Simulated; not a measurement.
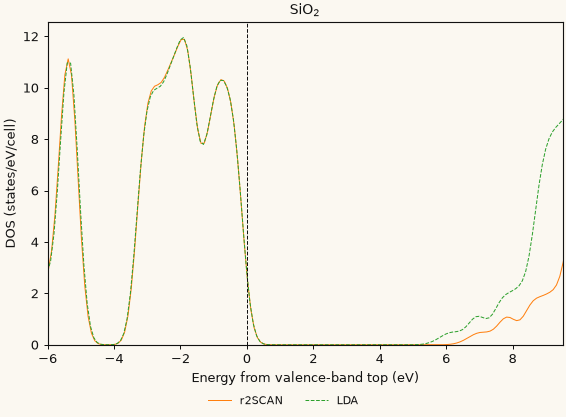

Total densities of states of SiO2, space group P4_12_12, 12 atoms in the cell (a = 4.982 Å, c = 6.963 Å (tetragonal axes)), by two methods on the same cell. The DOS curves are built from the levels of the k mesh with Gaussians 0.55 eV wide, which also blur the band edges; ripples of that width can come from the mesh. Each is counted from its own valence-band top.

> How do the methods compare?

r2SCAN gives a gap of 6.37 eV and LDA gives a gap of 5.52 eV.

Settings. r2SCAN: built-in PAW, no spin polarisation, no spin-orbit coupling, 6×6×4 k mesh, 500 eV cutoff, Fermi-Dirac smearing of 0.05 eV. LDA: built-in PAW, no spin polarisation, no spin-orbit coupling, 6×6×4 k mesh, 420 eV cutoff, Fermi-Dirac smearing of 0.05 eV.

Gaps are the smallest over all k points computed. The cell was measured hot, at 340 K. The PAW data sets were made with another functional. LDA, GGA and most meta-GGA functionals understate gaps. The usual form of SiO2 is α-quartz.

Wall times with 12 atoms in the input: LDA band structure, 11 s on 4 threads of Intel Xeon 6975P-C (Granite Rapids); r2SCAN band structure, 68 s on 4 threads of Intel Xeon at 2.5 GHz (Skylake/Cascade Lake). Each time covers all that its run computed. The hosts were shared, and the program was a development build.
